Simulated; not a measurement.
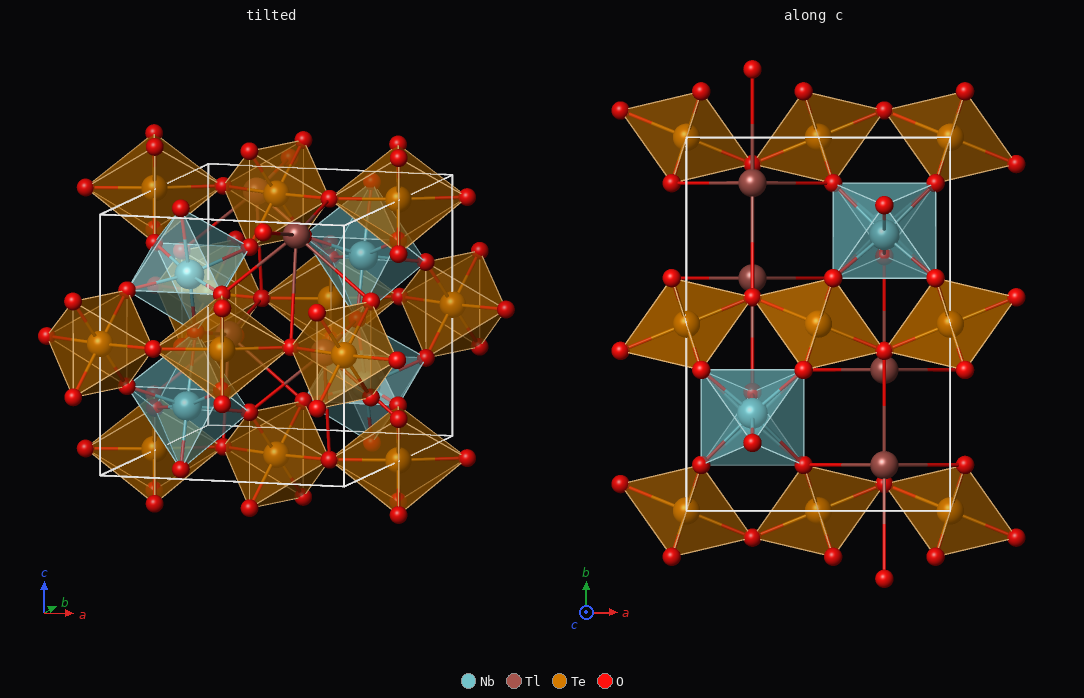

Structure drawing (polyhedral), viewed slightly off an axis and along the c axis. Thin lines show the conventional unit cell, with boundary atoms drawn in all their periodic places. Some atoms of the next cells are drawn as well.

NbTlTeO₆, space group Ima2 (No. 46), a = 7.217 Å, b = 10.220 Å, c = 7.446 Å, α = 90.00°, β = 90.00°, γ = 90.00°. The initial geometry was a structure listed in the Materials Project. Earlier steps of the study may have refined or changed the cell and positions. A calculation with the program used it as input.

This one geometry was computed with an electronic-structure code (DFT, plane waves, PAW) at five levels of theory: r2SCAN, PBE, HSE06, PBE0 and PBE with spin-orbit coupling. It was relaxed beforehand with r2SCAN.

Question: Which level gives the highest pressure at this volume, and what does that say about its equilibrium volume?

Answer: Highest: PBE (5.0 GPa) and PBE with spin-orbit coupling (5.0 GPa), which points to the largest equilibrium volume. Lowest, with the smallest volume: HSE06 (-1.6 GPa) and PBE0 (-1.7 GPa). Levels within 0.5 GPa of each other can't be told apart.

Question: How does the band gap change with the level of theory?

Answer: PBE: a gap of 2.65 eV, indirect; PBE with spin-orbit coupling: a gap of 2.65 eV, indirect; r2SCAN: a gap of 3.14 eV, indirect; HSE06: a gap of 4.14 eV, indirect; PBE0: a gap of 4.88 eV, indirect.

Question: Collect the results in a table.

Answer:
| level | cutoff (eV) | k-mesh of the run's cell | gap (eV) | pressure (GPa) |
| --- | --- | --- | --- | --- |
| r2SCAN | 500 | 6×6×6 | 3.14 | 0.0 |
| PBE | 420 | 6×6×6 | 2.65 | 5.0 |
| HSE06 | 420 | 4×4×4 | 4.14 | -1.6 |
| PBE0 | 420 | 4×4×4 | 4.88 | -1.7 |
| PBE with spin-orbit coupling | 420 | 6×6×6 | 2.65 | 5.0 |

Gaps are taken on the k-mesh, the band path or extra points of each run.

Run times: 5 timed runs behind this (inputs of 18 atoms) took 4.1 s to 3.2 min of wall time each (median 11 s), on one NVIDIA H100 GPU, with 4 threads of AMD EPYC 7R13 (Zen 3). For example: PBE band structure, 4.1 s; r2SCAN single point, 5.3 s; HSE06 single point, 2.5 min; PBE0 single point, 3.2 min. This isn't a like-for-like benchmark. The hosts were shared with other jobs. The program was a development build.
